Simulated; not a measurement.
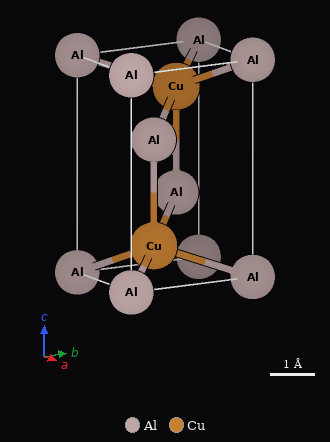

The structure as given in the input (ball-and-stick view of the cell of the calculation, seen slightly off an axis). Near neighbours in the crystal (not all of them lie inside the picture): Al has 6 Cu at 2.52 Å; Al has 5 Cu at 2.46 to 2.58 Å; Cu has 8 Al at 2.46 to 2.58 Å.

Run report: Al₃Cu₂, band-structure calculation (part 1 of 2)

- system: Al₃Cu₂ (P-3m1, 5 atoms in the cell)
- method: DFT HSE06, scalar-relativistic, plane waves, PAW, no spin polarisation (unnamed code)

The structure derives from a Materials Project entry.

### What the program printed
```
Warning: output.stress: scf.convergence.dr2_threshold = 1e-7 eV (the SCF's general default) is looser than the 5e-10 eV advised for a printed stress (1e-10 eV for each atom of the cell: 5). What an SCF threshold leaves in a stress goes as its square root, and in the free energy as the threshold itself, and one threshold admits the most on a small cell: of the crystals measured, under no hybrid functional and no lock of the moments, on runs that ended without the residual-converged pass, on stresses that held no estimate of that error, the worst erred by over 100 MPa in a component at 1e-7 eV an atom and by under 5 at 1e-10. Set scf.convergence.dr2_threshold to 5e-10 eV or tighter. The threshold is an SCF's pass mark: one that does not reach it within its budget of iterations ends unconverged, or closes short of it on a stop that the run arms, and scf.convergence.dr2_threshold's page says what that costs each kind of run
Warning: output.stress: scf.exx.energy_threshold = 1e-6 eV is looser than the 5e-8 eV advised for a stress under a hybrid functional (1e-8 eV for each atom of the cell: 5). Every SCF of the exchange loop can meet its threshold on dr2 while the loop round them stops early: no threshold on dr2 bounds what that leaves in the stress. Set scf.exx.energy_threshold to 5e-8 eV or tighter. The threshold is the loop's pass mark: a loop that does not reach it within its budget of cycles ends unconverged, and scf.exx.energy_threshold's page has the law
Engine: dft, x86_64-unknown-linux-gnu
Pseudopotentials: kind: paw
Pseudopotential: Al, paw, valence charge 3, recommended cutoff 420 eV (normal), Al.paw
Pseudopotential: Cu, paw, valence charge 19, recommended cutoff 420 eV (normal), Cu.paw
Functional definition: HSE06
  parameter a = 0.25
  parameter omega = 0.11/bohr
  exchange = pbe_x - a*pbe_x_sr(omega) + a*exact_x_sr(omega)
  correlation = pbe_c
Crystal: 5 atoms, lattice volume = 74.910 Å³
Basis set: ecut = 420 eV, 1433 PW (Γ), exchange–correlation on 60×60×72 points (8 copies of the dense FFT grid, shifted against one another)
Bands: 29, of which v1, the nominal top of the filled ones, is band 24 counted from 1 (23 counted from 0)
Symmetry: 12 space group operations
Space group: P-3m1 (ITA 164), of the structure as read, at distance tolerance 4.2e-5 Å
k-points: 34 of 216
Non-local potential: Al, projectors of the file, l = 0: 2, l = 1: 2, l = 2: 1
Non-local potential: Cu, projectors of the file, l = 0: 3, l = 1: 2, l = 2: 3, l = 3: 1
PAW form: soft (Blöchl's): semilocal exchange-correlation on the pseudo side does not see the compensation charge
PAW frozen core: Al, regenerated for the run's functional, and the local potential with it (the file was generated under x = pbe(κ = 0.804, μ = 0.2195149727645171), c = pbe(β = 0.06672455060314922))
PAW frozen core: Cu, regenerated for the run's functional, and the local potential with it (the file was generated under x = pbe(κ = 0.804, μ = 0.2195149727645171), c = pbe(β = 0.06672455060314922))
PAW one-centre angular grid: Al, 110 points (default); XC on 64 Gauss nodes
PAW one-centre angular grid: Cu, 590 points (default); XC on 64 Gauss nodes
Initial density: superposition of atomic densities (neutral atoms: chi_scale 0, normalization atom), corrected by the library's trained network
Initial wavefunctions: pseudopotential atomic-orbital guess
Functional: x = pbe(κ = 0.804, μ = 0.2195149727645171), c = pbe(β = 0.06672455060314922), warm-up for x = pbe(κ = 0.804, μ = 0.2195149727645171) + 0.25 (exact − pbe) at short range (hse, ω = 0.20786987370883472 Å⁻¹), c = pbe(β = 0.06672455060314922); HSE06 as pw.x's `hse` composes it (authors' and Libxc's form: `xc: wpbeh`)
SCF iter   1: F=—  HF=-14863.657326 eV  |F-HF|=—  |Δ(HF+E_count)|=         —  Δρ=2.51e-3  dr2=6.83e-3  ethr=1.77e-3  ⟨swp⟩=10.9  Hψ=5038  notcnv=0
preconditioner: auto → Kerker (q_TF=auto, 2.524 Å⁻¹)  [metal: Δε(μ)=0.077 eV  Ē_g=7.410 eV  σ=0.100 eV  W_gap=0.40  n_scr=22 (ndim 8)  ℏωp=23.9 eV  f_vac=0.001  D(μ)=1.54/eV (n_scr^D=8)]
SCF iter   2: F=—  HF=-14863.658291 eV  |F-HF|=—  |Δ(HF+E_count)|=   9.65e-4  Δρ=1.32e-3  dr2=2.75e-3  ethr=1.45e-5  ⟨swp⟩=4.2  Hψ=2530  notcnv=0  defer=2
SCF iter   3: F=—  HF=-14863.658040 eV  |F-HF|=—  |Δ(HF+E_count)|=   2.51e-4  Δρ=1.45e-3  dr2=1.75e-3  ethr=5.85e-6  ⟨swp⟩=3.1  Hψ=2122  notcnv=0
iter 4 solved again at ethr=2.65e-7 eV; its pass at ethr=3.73e-6 eV (dr2=1.25e-4 eV) is discarded
SCF iter   4: F=—  HF=-14863.657676 eV  |F-HF|=—  |Δ(HF+E_count)|=   3.64e-4  Δρ=2.57e-4  dr2=9.56e-5  ethr=2.65e-7  ⟨swp⟩=3.9  Hψ=4106  notcnv=0
eigensolver tolerance schedule: the retry pair's looser diagonalisation over-reported the residual by 0.30 of it (diagonalisation noise at 0.33 of the residual, at the tolerance the schedule requests for it); recorded, not acted on — ethr = c·dr2/N_el stays at c = 1.0e-1
SCF iter   5: F=—  HF=-14863.657691 eV  |F-HF|=—  |Δ(HF+E_count)|=   1.54e-5  Δρ=1.36e-4  dr2=1.17e-5  ethr=2.03e-7  ⟨swp⟩=3.1  Hψ=1975  notcnv=0
SCF iter   6: F=—  HF=-14863.657695 eV  |F-HF|=—  |Δ(HF+E_count)|=   3.92e-6  Δρ=2.97e-5  dr2=7.29e-7  ethr=2.49e-8  ⟨swp⟩=3.5  Hψ=2298  notcnv=0
SCF iter   7: F=—  HF=-14863.657696 eV  |F-HF|=—  |Δ(HF+E_count)|=   4.02e-7  Δρ=8.76e-6  dr2=7.75e-8  ethr=1.55e-9  ⟨swp⟩=3.2  Hψ=2274  notcnv=0
SCF iter   8: F=—  HF=-14863.657696 eV  |F-HF|=—  |Δ(HF+E_count)|=   1.84e-8  Δρ=1.36e-6  dr2=2.12e-9  ethr=1.65e-10  ⟨swp⟩=3.5  Hψ=2067  notcnv=0
SCF iter   9: F=—  HF=-14863.657696 eV  |F-HF|=—  |Δ(HF+E_count)|=  8.82e-10  Δρ=1.82e-6  dr2=1.54e-9  ethr=4.52e-12  ⟨swp⟩=4.2  Hψ=2925  notcnv=0
SCF iter  10: F=-14863.657696 eV  HF=-14863.657696 eV  |F-HF|=1.93e-10  |Δ(HF+E_count)|=  2.89e-10  Δρ=5.68e-7  dr2=1.38e-10  ethr=3.27e-12  ⟨swp⟩=2.5  Hψ=1808  notcnv=0
SCF 1 converged in 10 iterations: F = -14863.657696 eV  dr2 = 1.38e-10
  greatest PAW one-centre occupation: 1.000 electrons in one spin orbital (limit 2), on the Cu atom at site 4 (counted from 0), in its partial waves of l = 0
Initial density: handed on by an earlier stage of this run
Initial wavefunctions: those handed on with the density
Functional: x = pbe(κ = 0.804, μ = 0.2195149727645171) + 0.25 (exact − pbe) at short range (hse, ω = 0.20786987370883472 Å⁻¹), c = pbe(β = 0.06672455060314922); HSE06 as pw.x's `hse` composes it (authors' and Libxc's form: `xc: wpbeh`)
Exchange kernel: α = 0.2500, screened, ω = 0.2079 Å⁻¹, Wigner–Seitz truncation, v(0) = 1046.8419 eV·Å³, q-mesh 6×6×6, nearest image of the exchange supercell L = 24.86 Å, pair-density grid 18×18×24, without the augmentation charges, whose exchange is taken in its separable form by FFT convolution over the k-point mesh (sized by the pseudopotential files, 24×24×36 at the most), smooth part of the exact exchange by density-matrix convolution
Frozen-core exchange: fock
iter 1 solved again at ethr=2.06e-3 eV; its pass at ethr=1.00e-1 eV (dr2=9.70e-1 eV) is discarded
SCF iter   1: F=—  HF=-14862.912119 eV  |F-HF|=—  |Δ(HF+E_count)|=         —  Δρ=4.45e-2  dr2=1.13e0  ethr=2.06e-3  ⟨swp⟩=2.0  Hψ=3945  notcnv=0
preconditioner: auto → Kerker (q_TF=auto, 2.524 Å⁻¹)  [metal: Δε(μ)=0.105 eV  Ē_g=9.426 eV  σ=0.100 eV  W_gap=0.47  n_scr=22 (ndim 8)  ℏωp=23.9 eV  f_vac=0.000  D(μ)=1.05/eV (n_scr^D=2)]
SCF iter   2: F=—  HF=-14862.794291 eV  |F-HF|=—  |Δ(HF+E_count)|=   1.18e-1  Δρ=1.71e-2  dr2=8.16e-2  ethr=2.06e-3  ⟨swp⟩=3.6  Hψ=2464  notcnv=0
SCF iter   3: F=—  HF=-14862.712076 eV  |F-HF|=—  |Δ(HF+E_count)|=   8.22e-2  Δρ=9.94e-3  dr2=7.75e-2  ethr=1.71e-4  ⟨swp⟩=4.0  Hψ=3097  notcnv=0
SCF iter   4: F=—  HF=-14862.689706 eV  |F-HF|=—  |Δ(HF+E_count)|=   2.24e-2  Δρ=1.47e-3  dr2=3.76e-3  ethr=1.63e-4  ⟨swp⟩=2.5  Hψ=1837  notcnv=0
SCF iter   5: F=—  HF=-14862.691152 eV  |F-HF|=—  |Δ(HF+E_count)|=   1.45e-3  Δρ=1.78e-3  dr2=3.38e-3  ethr=5.68e-6  ⟨swp⟩=3.8  Hψ=2502  notcnv=0
SCF iter   6: F=—  HF=-14862.690441 eV  |F-HF|=—  |Δ(HF+E_count)|=   7.11e-4  Δρ=4.98e-4  dr2=2.97e-3  ethr=4.85e-6  ⟨swp⟩=2.1  Hψ=1792  notcnv=0
SCF iter   7: F=—  HF=-14862.709386 eV  |F-HF|=—  |Δ(HF+E_count)|=   1.89e-2  Δρ=3.22e-3  dr2=4.96e-3  ethr=3.65e-7  ⟨swp⟩=5.0  Hψ=3474  notcnv=0
SCF iter   8: F=—  HF=-14862.708512 eV  |F-HF|=—  |Δ(HF+E_count)|=   8.74e-4  Δρ=2.70e-4  dr2=7.92e-5  ethr=3.65e-7  ⟨swp⟩=4.9  Hψ=3110  notcnv=0
SCF iter   9: F=—  HF=-14862.708770 eV  |F-HF|=—  |Δ(HF+E_count)|=   2.58e-4  Δρ=3.70e-4  dr2=6.48e-5  ethr=8.34e-8  ⟨swp⟩=4.3  Hψ=2558  notcnv=0
SCF iter  10: F=—  HF=-14862.708758 eV  |F-HF|=—  |Δ(HF+E_count)|=   1.24e-5  Δρ=1.12e-4  dr2=9.49e-6  ethr=8.34e-8  ⟨swp⟩=3.0  Hψ=1899  notcnv=0
SCF iter  11: F=-14862.708757 eV  HF=-14862.708757 eV  |F-HF|=9.28e-8  |Δ(HF+E_count)|=   6.35e-7  Δρ=2.23e-5  dr2=3.15e-6  ethr=1.40e-8  ⟨swp⟩=3.2  Hψ=2446  notcnv=0
SCF 2 stopped early in 11 iterations: F = -14862.708757 eV  dr2 = 3.15e-6
  Residual-converged pass: ⟨swp⟩=4.0  Hψ=2814  notcnv=0  max |occ|·‖R‖ = 6.4e-6 eV (tolerance 6.7e-6 eV)  dr2=3.14e-6  dr2_onsite=7.51e-8  max |Δocc| = 8.2e-9
hybrid outer 1: dexx = +1.991e-2 eV, tail = 9.13e-5 eV
Exchange kernel: α = 0.2500, screened, ω = 0.2079 Å⁻¹, Wigner–Seitz truncation, v(0) = 1046.8419 eV·Å³, q-mesh 6×6×6, nearest image of the exchange supercell L = 24.86 Å, pair-density grid 18×18×24, without the augmentation charges, whose exchange is taken in its separable form by FFT convolution over the k-point mesh (sized by the pseudopotential files, 24×24×36 at the most), smooth part of the exact exchange by density-matrix convolution
Frozen-core exchange: fock
SCF iter   1: F=—  HF=-14862.708785 eV  |F-HF|=—  |Δ(HF+E_count)|=         —  Δρ=1.00e-4  dr2=4.84e-6  ethr=9.71e-7  ⟨swp⟩=4.6  Hψ=2189  notcnv=0
preconditioner: auto → Kerker (q_TF=auto, 2.524 Å⁻¹)  [metal: Δε(μ)=0.092 eV  Ē_g=8.983 eV  σ=0.100 eV  W_gap=0.40  n_scr=22 (ndim 8)  ℏωp=23.9 eV  f_vac=0.000  D(μ)=0.97/eV (n_scr^D=2)]
SCF iter   2: F=—  HF=-14862.708785 eV  |F-HF|=—  |Δ(HF+E_count)|=   5.46e-7  Δρ=1.47e-5  dr2=1.54e-7  ethr=7.74e-9  ⟨swp⟩=4.0  Hψ=2808  notcnv=0
SCF iter   3: F=—  HF=-14862.708786 eV  |F-HF|=—  |Δ(HF+E_count)|=   3.84e-7  Δρ=5.51e-6  dr2=4.36e-8  ethr=1.84e-10  ⟨swp⟩=4.4  Hψ=2988  notcnv=0  defer=3
SCF iter   4: F=—  HF=-14862.708786 eV  |F-HF|=—  |Δ(HF+E_count)|=   7.44e-9  Δρ=2.31e-6  dr2=9.90e-9  ethr=7.68e-11  ⟨swp⟩=2.1  Hψ=1849  notcnv=0  defer=1
SCF iter   5: F=—  HF=-14862.708786 eV  |F-HF|=—  |Δ(HF+E_count)|=   5.96e-9  Δρ=8.14e-7  dr2=1.71e-9  ethr=1.94e-11  ⟨swp⟩=4.8  Hψ=2641  notcnv=0  defer=16
SCF iter   6: F=—  HF=-14862.708786 eV  |F-HF|=—  |Δ(HF+E_count)|=  5.11e-10  Δρ=4.38e-7  dr2=2.09e-10  ethr=3.22e-12  ⟨swp⟩=3.2  Hψ=2018  notcnv=0
SCF iter   7: F=-14862.708786 eV  HF=-14862.708786 eV  |F-HF|=1.09e-10  |Δ(HF+E_count)|=  5.82e-10  Δρ=2.05e-7  dr2=1.25e-10  ethr=1.55e-12 (applied; sched 1.00e-12)  ⟨swp⟩=3.2  Hψ=2013  notcnv=0
SCF 3 converged in 7 iterations: F = -14862.708786 eV  dr2 = 1.25e-10
  Residual-converged pass: ⟨swp⟩=3.1  Hψ=2449  notcnv=0  max |occ|·‖R‖ = 2.5e-7 eV (tolerance 2.7e-7 eV)  dr2=1.32e-10  dr2_onsite=6.62e-12  max |Δocc| = 1.1e-12
hybrid outer 2: dexx = +7.680e-7 eV, tail = 7.64e-8 eV, Δε = 5.47e-3 eV (about 2.22e-4 eV left of the loop's levels), ΔF = 4.11e-3 eV/Å (tail 1.01e-3)
Exchange kernel: α = 0.2500, screened, ω = 0.2079 Å⁻¹, Wigner–Seitz truncation, v(0) = 1046.8419 eV·Å³, q-mesh 6×6×6, nearest image of the exchange supercell L = 24.86 Å, pair-density grid 18×18×24, without the augmentation charges, whose exchange is taken in its separable form by FFT convolution over the k-point mesh (sized by the pseudopotential files, 24×24×36 at the most), smooth part of the exact exchange by density-matrix convolution
Frozen-core exchange: fock
SCF iter   1: F=—  HF=-14862.708786 eV  |F-HF|=—  |Δ(HF+E_count)|=         —  Δρ=3.85e-6  dr2=9.32e-9  ethr=8.12e-10  ⟨swp⟩=7.6  Hψ=2307  notcnv=0
preconditioner: auto → Kerker (q_TF=auto, 2.524 Å⁻¹)  [metal: Δε(μ)=0.092 eV  Ē_g=8.984 eV  σ=0.100 eV  W_gap=0.41  n_scr=22 (ndim 8)  ℏωp=23.9 eV  f_vac=0.000  D(μ)=0.97/eV (n_scr^D=2)]
SCF iter   2: F=—  HF=-14862.708786 eV  |F-HF|=—  |Δ(HF+E_count)|=   1.24e-9  Δρ=6.57e-7  dr2=5.01e-10  ethr=1.59e-11  ⟨swp⟩=3.0  Hψ=2162  notcnv=0
SCF iter   3: F=-14862.708786 eV  HF=-14862.708786 eV  |F-HF|=1.96e-10  |Δ(HF+E_count)|=  8.28e-10  Δρ=5.62e-7  dr2=1.55e-10  ethr=1.77e-12 (applied; sched 1.00e-12)  ⟨swp⟩=3.6  Hψ=2356  notcnv=0
SCF 4 converged in 3 iterations: F = -14862.708786 eV  dr2 = 1.55e-10
  Residual-converged pass: ⟨swp⟩=3.1  Hψ=2422  notcnv=0  max |occ|·‖R‖ = 2.4e-7 eV (tolerance 2.7e-7 eV)  dr2=1.56e-10  dr2_onsite=7.63e-11  max |Δocc| = 7.6e-13
```

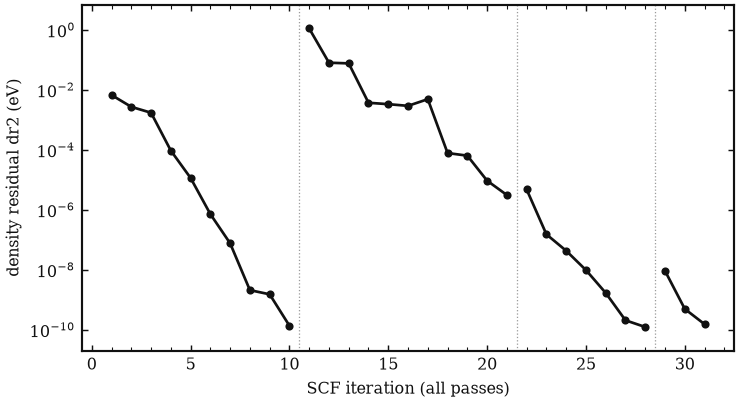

Convergence of the self-consistent field: density residual dr2 against the SCF iteration. The run starts with a semilocal functional; after that each stretch between dotted lines is one SCF of the hybrid functional between two exact rebuilds of the exchange operator by the outer loop. Early passes are stopped at a loose threshold. The passes take 10, 11, 7 and 3 iterations.

Time and hardware: the HSE06 single point behind this (5 atoms in its input) took 7.2 min on 2 threads of Intel Xeon 6975P-C (Granite Rapids), with a peak memory of 2.8 GiB. Command: `dft run input.yaml --threads 2 --pin off --max-ram 5120MiB --backend cpu --events-out ev --progress --plain --runs-dir out`. The host was shared, so the time is rough. The unnamed code was a development build.
